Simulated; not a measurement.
NiTe

```
CELL_PARAMETERS angstrom
4.03927 0.00000 0.00000
-2.01963 3.49811 0.00000
0.00000 0.00000 5.26462
ATOMIC_POSITIONS crystal
Ni 0.00000 0.00000 0.00000
Ni 0.00000 0.00000 0.50000
Te 0.33333 0.66667 0.25000
Te 0.66667 0.33333 0.75000
```

Space group P6₃/mmc; computed pressure about −8 GPa in this cell; computed without spin polarisation.

Theory: DFT LDA, scalar-relativistic, plane waves, PAW.

Q: What can the converged valence pseudo-density and electron localisation function tell about the bonding?

A: Ni–Te (2.68 Å): ρ at the midpoint is about 0.36 e/Å³; the ELF is about 0.50 at the midpoint.

Q: Does the calculation give a band gap?

A: It has no gap at the Fermi level in this calculation; for some compounds with open d or f shells that is a failure of the functional, or of the magnetic order tried, and not a property.

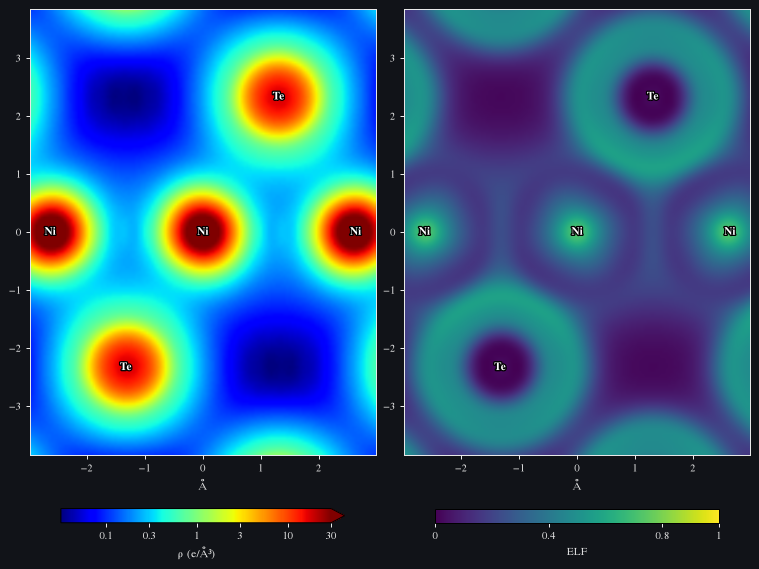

Computed valence pseudo-density and electron localisation function on the (110) plane of the conventional cell, in this order. 

Core electrons are frozen (PAW), and the valence fields are smoothed inside the atomic spheres.

The LDA single point behind this (4 atoms in its input) took 29 s (wall time) on 4 threads of Arm Neoverse N1, with a peak memory of 0.74 GiB. The command was `dft run input.yaml --threads 4 --pin off --max-ram 8192MiB --backend cpu --events-out ev --progress --plain --runs-dir out`. The host was shared, and the program was a development build.
